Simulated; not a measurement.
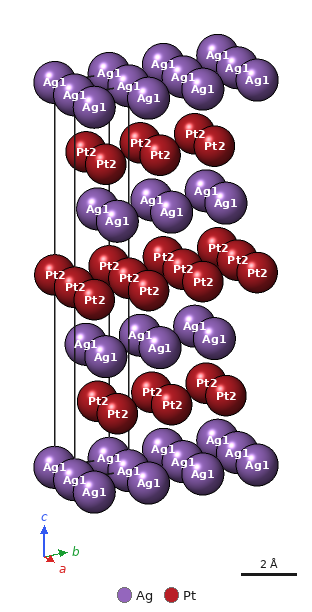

The starting point is a symmetric starting cell of AgPt. The picture is a spheres-only view of the conventional cell (3 times the calculation's cell), repeated 2 × 3 × 1 with one cell outlined, seen slightly off an axis. Lengths and directions refer to the drawn axes.

Method: DFT r2SCAN, scalar-relativistic, plane waves, PAW. (plane-wave cutoff 500 eV; k-point mesh 18 × 18 × 18; occupations gaussian; smearing width 0.1 eV; no spin polarisation)

The variant: The cell is strained by +2.5 % along c and −0.5 % across it (volume +1.4 %), the atoms keeping their fractional coordinates. No relaxation follows. The starting cell wasn't computed here and needn't be at equilibrium, so the pressure needn't be due to the change alone.

### What does the calculation give for the changed structure?

Some distances before and after: Ag–Pt 2.870 → 2.914 Å, Pt–Pt 2.795 → 2.781 Å, Ag–Ag 2.795 → 2.781 Å. The space group stays R-3m (No. 166). The pressure is −2.3 GPa (not all of it need come from the change, since the unchanged cell can be under pressure at this level too). The principal stresses (compression positive) are −4.6 GPa along c and −1.2 GPa across it. All forces vanish by symmetry.

The changed structure in the same view:

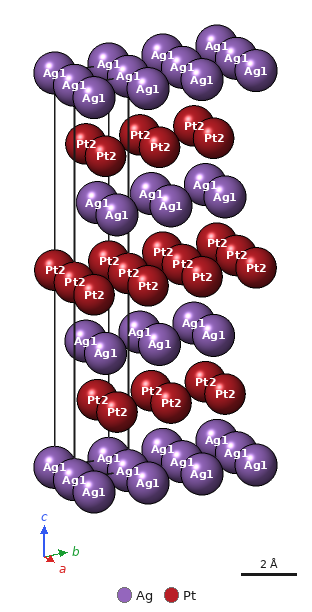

The r2SCAN single point behind this (2 atoms in its input) took 38 s on one thread (processor not recorded). The program was a development build.
